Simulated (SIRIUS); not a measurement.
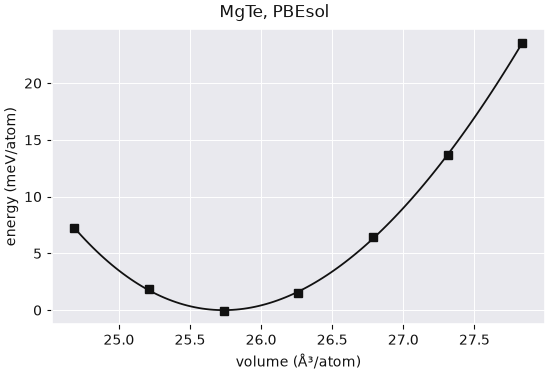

The plot gives the computed energy against volume for MgTe, space group Fm-3m (No. 225).

The given structure:
```cif
data_structure
_symmetry_space_group_name_H-M 'P 1'
_symmetry_Int_Tables_number 1
_cell_length_a 4.2036
_cell_length_b 4.2036
_cell_length_c 4.2036
_cell_angle_alpha 60.000
_cell_angle_beta 60.000
_cell_angle_gamma 60.000
_cell_volume 52.52
loop_
_atom_site_label
_atom_site_type_symbol
_atom_site_fract_x
_atom_site_fract_y
_atom_site_fract_z
_atom_site_occupancy
Te1 Te 0.50000 0.50000 0.50000 1
Mg1 Mg 0.00000 0.00000 0.00000 1
```

Computed with SIRIUS 7.12.0: all-electron LAPW DFT, no spin polarisation; energies at scaled volumes of the given cell, shape and fractions fixed, counted from the fit's minimum, third-order Birch-Murnaghan fit. Level: PBEsol.

| setting | value |
| --- | --- |
| k mesh | 8×8×8 |
| occupations | Fermi–Dirac |
| smearing width | 0.05 eV |
| potentials | all electron FP LAPW |
| program settings | basis apw+lo standard, gk cutoff 3.41 1/bohr, pw cutoff 20 1/bohr |

This calculation gives: equilibrium volume 25.74 Å³/atom and bulk modulus 50.5 GPa.

Now Te is replaced by Se on all its sites, which gives MgSe in the same structure. What happens?

The equilibrium volume falls from 25.74 to 20.23 Å³/atom (−21 %) and the bulk modulus rises from 50.5 to 65.1 GPa (+29 %).

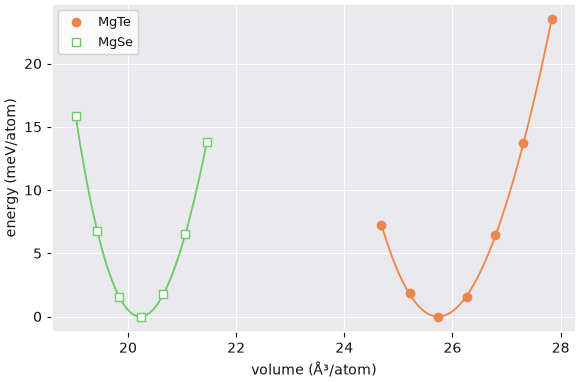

The two results together.

V0 and the bulk modulus come from third-order Birch–Murnaghan fits.

Of two timed runs behind this (PBEsol equation of state; inputs of 2 atoms), the shorter needed 4.5 min of wall time and the longer 6.4 min, on one thread of Arm Neoverse V1. The hosts were shared with other jobs, which can slow a run.
